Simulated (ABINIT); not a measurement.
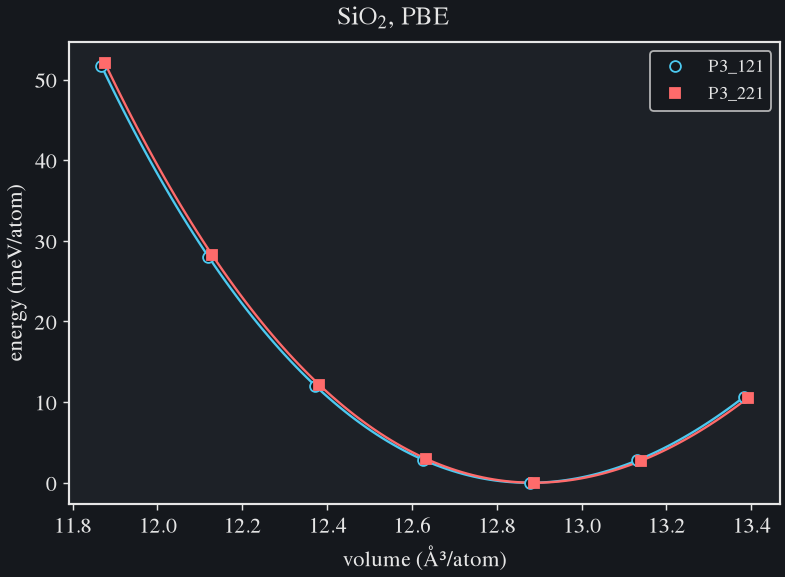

The figure shows the energy against volume, with one curve for each structure, for SiO₂. Each energy curve has its own zero, so the curves don't rank the structures.

How it was computed, with ABINIT 10.8.3: plane-wave DFT, no spin polarisation; energies at scaled volumes of the given cell, shape and fractions fixed, counted from the fit's minimum, third-order Birch-Murnaghan fit. Level: PBE.

```
       setting             value
        k mesh             6×6×5
   occupations       Fermi–Dirac
smearing width           0.05 eV
    potentials  JTH PAW PBE v2.0
   wave cutoff          625.9 eV
```

Caveats: pressures at fixed basis lie under the slope of the energies; the atomic fractions, and in a volume scan the shape, are frozen while scaling, which makes layered, chain and framework solids too stiff.

Cost: of two timed runs behind this (PBE equation of state; inputs of 9 atoms), the shorter took 16 min of wall time and the longer 17 min, on one thread of Arm Neoverse V2 or Intel Xeon Platinum 8488C (Sapphire Rapids). The hosts were shared with other jobs.
